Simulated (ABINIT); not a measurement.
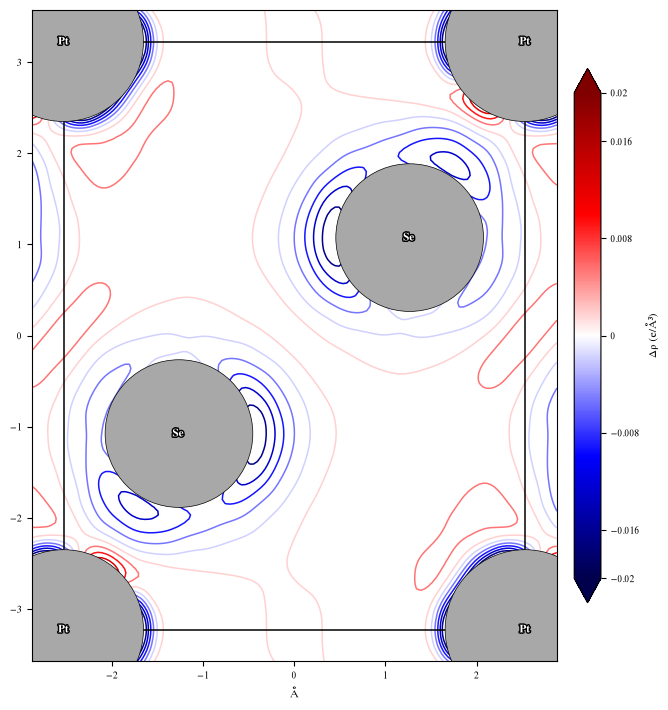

PtSe2. Difference of the valence pseudo-densities of two functionals at the same geometry, on the (110) plane of the calculation cell: PBEsol less r2SCAN.

Space group P-3m1.

Both computed with ABINIT (plane waves, PAW), on the same k-point mesh. Grey discs cover the atomic cores.

```
CELL_PARAMETERS angstrom
3.72400 0.00000 0.00000
-1.86200 3.22508 0.00000
0.00000 0.00000 5.06200
ATOMIC_POSITIONS crystal
Pt 0.00000 0.00000 0.00000
Se 0.66667 0.33333 0.75000
Se 0.33333 0.66667 0.25000
```

> Where does the change of functional move the electrons?

Against r2SCAN, PBEsol gives less density around Se (−0.008 e/Å³ on average at 1.0 Å from the nucleus), more density in the space between the atoms (+0.003 e/Å³ on average) and a change of −0.006 e/Å³ at the midpoint of Pt–Se.

Wall time of the runs with 3 atoms in the input: PBEsol single point, 68 s; r2SCAN single point, 2.7 min. They ran on one thread of Arm Neoverse V1. This isn't a like-for-like benchmark. The hosts were shared with other jobs, which can slow a run.
